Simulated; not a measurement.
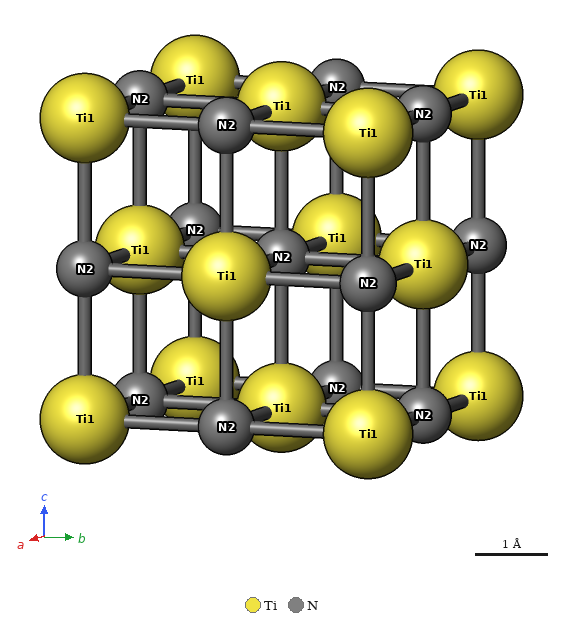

Fig. 1: The structure (ball-and-stick view of the cell 4 times as large as that of the calculation, set on its symmetry axes, seen slightly off an axis; atoms are numbered from 1 in the order of the input). An atom can appear more than once, as a periodic image.

## What a change does: single-point calculation on TiN

System: TiN (Fm-3m, 2 atoms in the cell).
Method of run A: DFT PBEsol, scalar-relativistic, plane waves, PAW, PAW set soft_1, no spin polarisation.

The structure derives from an entry of the Crystallography Open Database. Text and figures count atoms from 1; the logs count them from 0 in places.

**Input file, run A**
```yaml
crystal:
  lattice:
    - [0.0, 2.1295887, 2.1295887]
    - [2.1295887, 0.0, 2.1295887]
    - [2.1295887, 2.1295887, 0.0]
  atoms:
    - { symbol: Ti, position: [0.0, 0.0, 0.0] }
    - { symbol: "N", position: [0.5, 0.5, 0.5] }
basis:
  ecutwfc: 520.0
kpoints:
  mp_grid: { grid: [20, 20, 20] }
hamiltonian:
  xc: pbesol
  pseudopotentials: { kind: paw, paw: { folder: soft_1 } }
scf:
  occupations: { method: gaussian, width: 0.15 }
  lower_state_search: "off"
output:
  forces: true
  stress: true
  eigenvalues: true
```

Command:
```bash
dft run input.yaml --threads 2 --pin off --max-ram 4096MiB --backend cpu --events-out ev --progress --plain --runs-dir out
```

Hardware: 2 threads of Arm Neoverse N1, 98 GiB of memory available, shared host.

**Output, shortened to warnings, some set-up lines, iterations and results (run A)**
```
Warning: [file] the record states the generating functional pbe (its physics header spells it `PBE`), which answers neither for hamiltonian.xc's functional nor for the pbesol family's — results may be inconsistent (PPs are generated against a specific XC)
Warning: [file] the record states the generating functional pbe (its physics header spells it `PBE`), which answers neither for hamiltonian.xc's functional nor for the pbesol family's — results may be inconsistent (PPs are generated against a specific XC)
Basis set: ecut = 520 eV, 531 PW (Γ), exchange–correlation on 48×48×48 points (8 copies of the dense FFT grid, shifted against one another)
Symmetry: 48 space group operations
k-points: 256 of 8000
Initial density: superposition of atomic densities (chi_scale 0.1, normalization cell, long waves kept (reshape's long-wave potential 0.00 eV rms))
[...]
SCF iter   1: F=—  HF=-2856.420540 eV  |F-HF|=—  |Δ(HF+E_count)|=         —  Δρ=6.91e-2  dr2=1.14e0  ethr=3.10e-3  ⟨swp⟩=4.4  Hψ=16139  notcnv=0
SCF iter   2: F=—  HF=-2856.336726 eV  |F-HF|=—  |Δ(HF+E_count)|=   8.38e-2  Δρ=5.10e-2  dr2=6.38e-1  ethr=3.10e-3  ⟨swp⟩=2.0  Hψ=5896  notcnv=0  defer=64
SCF iter   3: F=—  HF=-2856.210540 eV  |F-HF|=—  |Δ(HF+E_count)|=   1.26e-1  Δρ=5.27e-3  dr2=2.21e-3  ethr=3.10e-3  ⟨swp⟩=2.7  Hψ=5392  notcnv=0  defer=64
SCF iter   4: F=—  HF=-2856.210671 eV  |F-HF|=—  |Δ(HF+E_count)|=   1.31e-4  Δρ=1.45e-3  dr2=2.59e-4  ethr=1.30e-5  ⟨swp⟩=2.0  Hψ=7496  notcnv=0  defer=64
SCF iter   5: F=—  HF=-2856.210574 eV  |F-HF|=—  |Δ(HF+E_count)|=   9.68e-5  Δρ=2.02e-4  dr2=7.77e-6  ethr=1.53e-6  ⟨swp⟩=2.0  Hψ=5217  notcnv=0  defer=64
SCF iter   6: F=—  HF=-2856.210573 eV  |F-HF|=—  |Δ(HF+E_count)|=   7.44e-7  Δρ=2.84e-5  dr2=1.34e-7  ethr=4.57e-8  ⟨swp⟩=2.2  Hψ=4172  notcnv=0  defer=64
SCF iter   7: F=-2856.210573 eV  HF=-2856.210573 eV  |F-HF|=5.47e-10  |Δ(HF+E_count)|=   1.75e-8  Δρ=2.32e-6  dr2=7.47e-10  ethr=5.88e-10  ⟨swp⟩=5.3  Hψ=11349  notcnv=0
SCF 1 converged in 7 iterations: F = -2856.210573 eV  dr2 = 7.47e-10
SCF converged after 7 iterations
Free energy (F): -2856.210573 eV
Harris-Foulkes:  -2856.210573 eV  (|F-HF|=5.47e-10)
Internal energy: -2856.201910 eV  (E = F + TS)
E sigma→0 (E₀):  -2856.206242 eV
Entropy (-TS):   -0.008663 eV (-4.332 meV/atom)
Fermi energy:    16.682433 eV
--- Per-component energies (eV) ---
  E_band       = -97.843977
  E_kinetic    = 409.109587
  E_local      = -842.261596  (includes V_loc(G=0)·N_el)
  E_nonlocal   = 95.970374
  E_hartree    = 326.570088
  E_xc         = -175.526653
  E_vxc        = -221.870773  (∫ρ·V_xc dr)
  E_paw        = -1139.365348  (= ΣΔE_a)
  E_vpaw       = -191.931623  (= ΣTr[D̂ρ^β])
  E_aug_tail   = -0.000083  (compensation charges beyond the density's cutoff)
  E_ewald      = -1530.865762
  E_core_change = 0.167483  (= ΣΔE_core)
  E_smearing   = -0.008663  (= −TS)
  E_closure    = 0.000000  (closes the sum)
  Σ components = -2856.210573   (vs F -2856.210573, Δ=0.00e0)
--- Forces (eV/Å), atoms counted from 1 ---
  atom   1  Ti    -0.00000000     0.00000000    -0.00000000
  atom   2  N      0.00000000    -0.00000000    -0.00000000
  max |Σ_I F_I| component: 4.86e-30 eV/Å
--- Stress (GPa, compression-positive) ---
      -10.835881      -0.000000      -0.000000
        0.000000     -10.835881      -0.000000
       -0.000000       0.000000     -10.835881
  P = ⅓ Tr σ = -10.8359 GPa (-108.359 kbar)
```

The input of run B differs as follows (lines with − go, lines with + come):
```diff
-    - [0.0, 2.1295887, 2.1295887]
-    - [2.1295887, 0.0, 2.1295887]
-    - [2.1295887, 2.1295887, 0.0]
+    - [0.0, 2.1565869739, 2.1565869739]
+    - [2.1565869739, 0.0, 2.1565869739]
+    - [2.1565869739, 2.1565869739, 0.0]
```

Predict how the results change.

With the same functional and potentials, run B lies 35.7 meV per atom higher. The pressure goes from −10.84 to −19.64 GPa. The volume per atom goes from 9.66 to 10.03 Å³. The cell is scaled evenly with the atoms at fixed fractional positions, so −ΔP/Δ ln V estimates the bulk modulus midway between the two volumes: about 230 GPa. The number of SCF iterations is the same. The plane waves at Γ go from 531 to 537.

**Output, shortened to warnings, some set-up lines, iterations and results (run B)**
```
Warning: [file] the record states the generating functional pbe (its physics header spells it `PBE`), which answers neither for hamiltonian.xc's functional nor for the pbesol family's — results may be inconsistent (PPs are generated against a specific XC)
Warning: [file] the record states the generating functional pbe (its physics header spells it `PBE`), which answers neither for hamiltonian.xc's functional nor for the pbesol family's — results may be inconsistent (PPs are generated against a specific XC)
Basis set: ecut = 520 eV, 537 PW (Γ), exchange–correlation on 48×48×48 points (8 copies of the dense FFT grid, shifted against one another)
Symmetry: 48 space group operations
k-points: 256 of 8000
Initial density: superposition of atomic densities (chi_scale 0.1, normalization cell, long waves kept (reshape's long-wave potential 0.00 eV rms))
[...]
SCF iter   1: F=—  HF=-2856.321481 eV  |F-HF|=—  |Δ(HF+E_count)|=         —  Δρ=6.47e-2  dr2=1.04e0  ethr=3.10e-3  ⟨swp⟩=4.5  Hψ=16006  notcnv=0
SCF iter   2: F=—  HF=-2856.253226 eV  |F-HF|=—  |Δ(HF+E_count)|=   6.83e-2  Δρ=4.81e-2  dr2=5.98e-1  ethr=3.10e-3  ⟨swp⟩=2.0  Hψ=6317  notcnv=0  defer=61
SCF iter   3: F=—  HF=-2856.138764 eV  |F-HF|=—  |Δ(HF+E_count)|=   1.14e-1  Δρ=4.53e-3  dr2=1.44e-3  ethr=3.10e-3  ⟨swp⟩=2.7  Hψ=5352  notcnv=0  defer=61
SCF iter   4: F=—  HF=-2856.139235 eV  |F-HF|=—  |Δ(HF+E_count)|=   4.71e-4  Δρ=1.49e-3  dr2=2.98e-4  ethr=8.46e-6  ⟨swp⟩=2.0  Hψ=7464  notcnv=0  defer=61
SCF iter   5: F=—  HF=-2856.139102 eV  |F-HF|=—  |Δ(HF+E_count)|=   1.33e-4  Δρ=2.23e-4  dr2=1.05e-5  ethr=1.75e-6  ⟨swp⟩=2.1  Hψ=5261  notcnv=0  defer=61
SCF iter   6: F=—  HF=-2856.139099 eV  |F-HF|=—  |Δ(HF+E_count)|=   2.71e-6  Δρ=3.44e-5  dr2=2.04e-7  ethr=6.17e-8  ⟨swp⟩=2.2  Hψ=4183  notcnv=0  defer=61
SCF iter   7: F=-2856.139099 eV  HF=-2856.139099 eV  |F-HF|=6.10e-10  |Δ(HF+E_count)|=   2.60e-8  Δρ=2.57e-6  dr2=8.54e-10  ethr=5.88e-10  ⟨swp⟩=5.2  Hψ=11477  notcnv=0
SCF 1 converged in 7 iterations: F = -2856.139099 eV  dr2 = 8.54e-10
SCF converged after 7 iterations
Free energy (F): -2856.139099 eV
Harris-Foulkes:  -2856.139099 eV  (|F-HF|=6.10e-10)
Internal energy: -2856.129821 eV  (E = F + TS)
E sigma→0 (E₀):  -2856.134460 eV
Entropy (-TS):   -0.009278 eV (-4.639 meV/atom)
Fermi energy:    15.969684 eV
--- Per-component energies (eV) ---
  E_band       = -109.105502
  E_kinetic    = 406.891915
  E_local      = -867.316821  (includes V_loc(G=0)·N_el)
  E_nonlocal   = 95.687338
  E_hartree    = 333.992848
  E_xc         = -174.865737
  E_vxc        = -220.988092  (∫ρ·V_xc dr)
  E_paw        = -1138.985911  (= ΣΔE_a)
  E_vpaw       = -191.365421  (= ΣTr[D̂ρ^β])
  E_aug_tail   = -0.000057  (compensation charges beyond the density's cutoff)
  E_ewald      = -1511.700881
  E_core_change = 0.167483  (= ΣΔE_core)
  E_smearing   = -0.009278  (= −TS)
  E_closure    = -0.000000  (closes the sum)
  Σ components = -2856.139099   (vs F -2856.139099, Δ=0.00e0)
--- Forces (eV/Å), atoms counted from 1 ---
  atom   1  Ti    -0.00000000     0.00000000     0.00000000
  atom   2  N      0.00000000     0.00000000     0.00000000
  max |Σ_I F_I| component: 5.26e-30 eV/Å
--- Stress (GPa, compression-positive) ---
      -19.638177       0.000000      -0.000000
        0.000000     -19.638177      -0.000000
        0.000000       0.000000     -19.638177
  P = ⅓ Tr σ = -19.6382 GPa (-196.382 kbar)
```

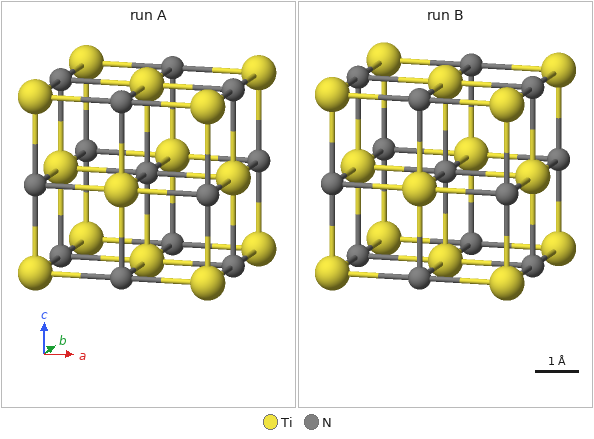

Fig. 2: The two input geometries at one scale (ball-and-stick view of the cell 4 times as large as that of the calculation, set on its symmetry axes, seen slightly off an axis). The atoms keep their places relative to the cell (all moves are under 0.005 Å). The drawn cell changes as follows: a = b = c 4.259 → 4.313 Å (+1.3 %); the volume changes by +3.9 %. Among the contacts that change: N–Ti 2.130 → 2.157 Å.

**The two runs side by side**

| quantity | run A | run B |
| --- | --- | --- |
| outcome | converged | converged |
| free energy per atom (eV) | −1428.1053 | −1428.0695 |
| energy per atom, smearing taken to zero (eV) | −1428.1031 | −1428.0672 |
| gap on the mesh (eV) | 0.00 | 0.00 |
| pressure (GPa) | −10.84 | −19.64 |
| volume per atom (Å³) | 9.66 | 10.03 |
| largest force (eV/Å) | 0.000 | 0.000 |
| SCF iterations | 7 | 7 |
| irreducible k-points | 256 | 256 |
| plane waves at Γ | 531 | 537 |
| wall time (shared host) | 4.4 s | 4.4 s |

For both runs: Warnings: the PAW datasets were made with another functional. The cell holds an odd number of electrons but the run has no spin polarisation. For run A: The cell is under a tension of 10.8 GPa at this level, so it is not at its volume of zero pressure. For run B: The cell is under a tension of 19.6 GPa at this level, so it is not at its volume of zero pressure.
